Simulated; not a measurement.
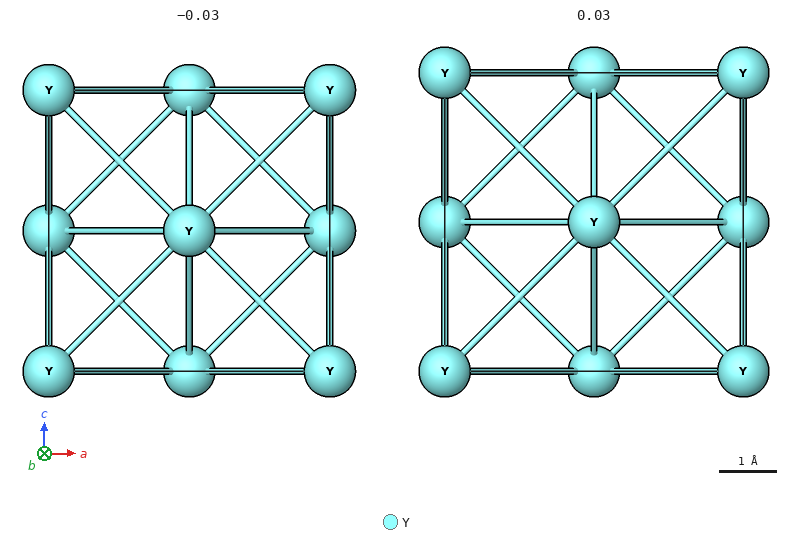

A crystal of Y (set up in Fm-3m), under equal strain along all axes (cell held, atoms fixed by symmetry), with energies (extrapolated to zero smearing) counted from the relaxed crystal, which is the row at zero. The picture shows the first and the last member. The picture is a ball-and-stick view of the conventional cell (2 times the calculation's cell), seen along the b axis. Lengths and directions refer to the drawn axes.

Computed with an electronic-structure code: DFT r2SCAN, scalar-relativistic, plane waves, PAW. Settings: plane-wave cutoff 500 eV; k-point mesh 14 × 14 × 10; occupations gaussian; smearing width 0.1 eV; no spin polarisation.

| strain | energy (meV/atom) | a (Å) |
| --- | --- | --- |
| −0.03 | 32.76 | 4.948 |
| −0.02 | 14.07 | 4.999 |
| −0.01 | 3.30 | 5.050 |
| 0.0 | 0.00 | 5.101 |
| 0.01 | 3.68 | 5.152 |
| 0.02 | ? | ? |
| 0.03 | 30.18 | 5.254 |

Q: Estimate the missing row from the others, and compare with the calculation.

A: A parabola through three neighbouring rows (0.0, 0.01, 0.03) gives, with Lagrange weights, (−0.3333)(0.00) + (1.0000)(3.68) + (0.3333)(30.18) = 13.74 meV/atom. The calculation gives 13.88 meV/atom (a = 5.203 Å). The estimate is 0.14 meV/atom too low. From the first member to the last: Y–Y 3.499 → 3.715 Å.

The whole series:

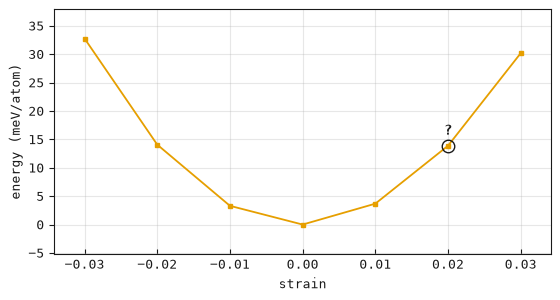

Each member starts from this one structure; whether another phase lies lower wasn't checked.

Time and hardware: 6 of the runs behind this (r2SCAN single point; inputs of 2 atoms) took 19 to 24 s of wall time each (median 21 s), on one thread of Arm Neoverse V2. Launch command: `dft run input.yaml --threads 1 --pin off --max-ram 2560MiB --backend cpu --events-out ev --progress --plain --runs-dir out`. The hosts were shared, so the times are rough. The program was a development build.
